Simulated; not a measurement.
Consider HgTe.

Input

```
crystal:
  lattice:
    - [4.6554375016, 0.0, 0.0]
    - [-2.3277187508, 4.0317271421, 0.0]
    - [0.0, 0.0, 10.42318864]
  atoms:
    - { symbol: Hg, position: [0.31614153, 0.31614153, 0.0] }
    - { symbol: Hg, position: [0.0, 0.68385847, 0.6666666667] }
    - { symbol: Hg, position: [0.68385847, 0.0, 0.3333333333] }
    - { symbol: Te, position: [0.4909410146, 0.48557095, 0.5] }
    - { symbol: Te, position: [0.0, 0.51442905, 0.1666666667] }
    - { symbol: Te, position: [0.51442905, 0.0, 0.8333333333] }
basis:
  ecutwfc: 420
kpoints:
  mp_grid: { grid: [12, 12, 4] }
hamiltonian:
  xc: lda
scf:
  occupations: { method: gaussian, width: 0.05 }
output:
  forces: true
  stress: true
  eigenvalues: true
  write_density: true
  write_potential: true
  elf: true
  volumetric_format: npy
```

Command:

```sh
dft run input.yaml --threads 2 --pin off --max-ram 5120MiB --backend cpu --events-out ev --progress --plain --runs-dir out
```

Below, planes, directions and counts refer to the conventional cell (a = 4.66 Å, b = 4.66 Å, c = 10.42 Å, α = 90.00°, β = 90.00°, γ = 120.00°).

Space group P1; a structure from a database of computed crystals, not necessarily the ambient phase; changed on purpose from its base cell (atom 4 (Te) moved +0.025 A along Cartesian [1 0 0]); computed pressure about −3 GPa in this cell.

Theory: DFT LDA, scalar-relativistic, plane waves, PAW.

Question: What will maps of the valence pseudo-density and electron localisation function show?

Answer: Hg–Te (2.70 Å): ρ is about 0.46 e/Å³ halfway; the ELF is about 0.50 at the midpoint and 0.30 at its lowest between the atoms; no localised pair shows between them.

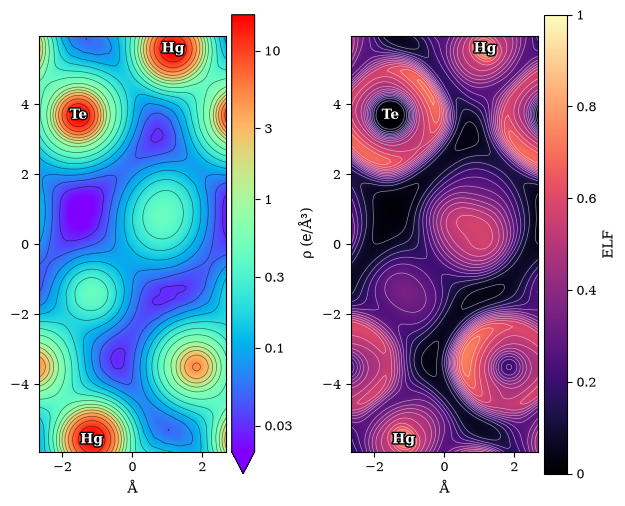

Computed valence pseudo-density and electron localisation function on the (011) plane of the conventional cell, in this order. Atoms just off the plane (Te, 0.6 Å away) can leave unmarked features too.

The density is the valence pseudo-density of a PAW calculation; it isn't the true density close to the nuclei.

Cost: the LDA single point behind this (6 atoms in its input) needed 3 min of wall time on 2 threads of Intel Xeon at 2.7 GHz, with a peak memory of 2.2 GiB. The host was shared, and the program was a development build.
